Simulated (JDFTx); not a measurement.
## Rh: 7 runs along one coordinate

System: Rh (1 atom in the cell).
Method: Kohn-Sham DFT of a periodic cell, PBEsol, PseudoDojo-SR-PBEsol-0.4.1-standard, no spin polarisation (JDFTx 1.7.0 (patched build)).

The 7 runs differ only in the geometry, by an even scaling of the cell at fixed fractional positions. The structure derives from an entry of the Crystallography Open Database.

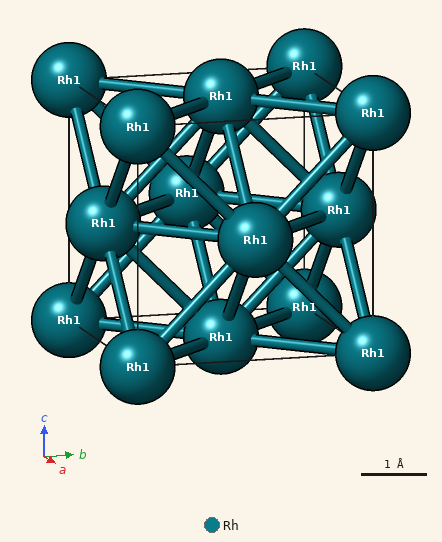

Figure 1. The structure of run 4 (ball-and-stick view of the cell 4 times as large as that of the calculation, set on its symmetry axes, seen slightly off an axis; atoms are numbered from 1 in the order of the input).

## Input of run 4
```
lattice \
    0.0000000000     3.5864167256     3.5864167256 \
    3.5864167256     0.0000000000     3.5864167256 \
    3.5864167256     3.5864167256     0.0000000000
coords-type Lattice
ion Rh     0.0000000000     0.0000000000     0.0000000000 1

ion-species pseudo/Rh.upf
elec-cutoff 44
elec-ex-corr gga-PBEsol
kpoint-folding 12 12 12
elec-smearing Fermi 0.0018374661
elec-n-bands 14
electronic-SCF nIterations 100 energyDiffThreshold 1e-09
electronic-minimize nIterations 30 energyDiffThreshold 1e-7
forces-output-coords Cartesian

dump-name run.$VAR
dump End Ecomponents EigStats BandEigs Kpoints Forces Stress
```

Command:
```bash
jdftx -c 1 -i Rh.in -o Rh.out
```

Run 2 differs from it as follows:
```diff
-    0.0000000000     3.5864167256     3.5864167256 \
-    3.5864167256     0.0000000000     3.5864167256 \
-    3.5864167256     3.5864167256     0.0000000000
+    0.0000000000     3.5379456929     3.5379456929 \
+    3.5379456929     0.0000000000     3.5379456929 \
+    3.5379456929     3.5379456929     0.0000000000
```

## Results, with one run withheld

```tsv
run	volume per atom (Å³)	free energy per atom, from the lowest run given (meV)	pressure (GPa)
1	12.851	32.73	16.92
2	13.125	?	?
3	13.398	0.00	2.56
4	13.671	0.62	−3.41
5	13.945	10.77	−8.65
6	14.218	29.35	−13.28
7	14.492	55.37	−17.38
```

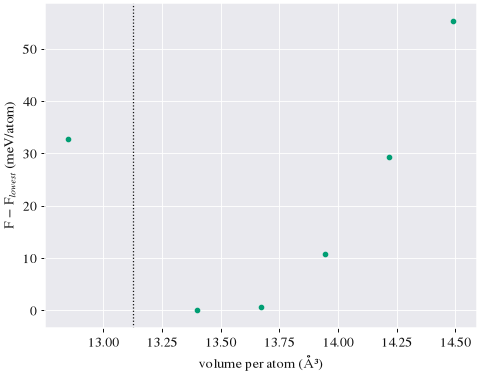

Figure 2. Free energy per atom of the runs given; the dotted line marks run 2.

Estimate the energy of run 2 from the others.

A cubic polynomial in V^(−2/3) (the Birch–Murnaghan form), fitted to the 6 runs given, misses them by at most 0.02 meV per atom. With x = V^(−2/3) − 0.17428 Å⁻², it reads F = 2.449 − 3502.8 x + 8.8782e+05 x² + 3.1777e+06 x³ (meV per atom). At run 2 it gives 10.19 meV per atom, and the run itself gives 10.24. The slope of the fit gives a pressure −dF/dV of 9.42 GPa there, and the run prints 9.32 GPa. The two needn't agree exactly: the fit is approximate, and the printed stress is taken on a finite basis. The fit has its minimum at 13.517 Å³ per atom, where V d²F/dV² gives 297 GPa: the bulk modulus at this level, since symmetry fixes the shape and the positions.

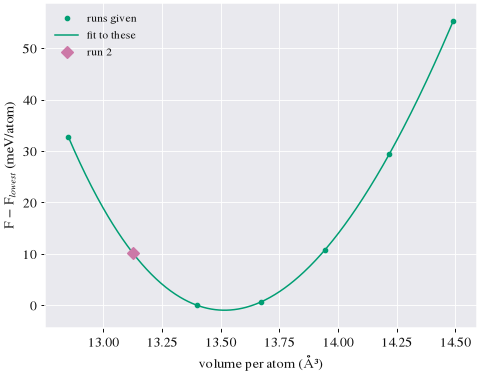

Figure 3. The fit and the withheld run.

## Some lines of the output (run 2)
```
[...]
unit cell volume = 88.5694
     Etot =     -110.9476982625395749
        F =     -110.9479751082220531
	HOMO-LUMO gap: +0.004665
	Optical gap  : +0.008871 at state 20 ( [ +0.000000 +0.166667 +0.333333 ] spin 0 )
```

Run times: 7 timed runs behind this (PBEsol equation of state) needed 27 to 31 s of wall time each (median 30 s), on one thread of Arm Neoverse V1. The hosts were shared, so the times are rough.
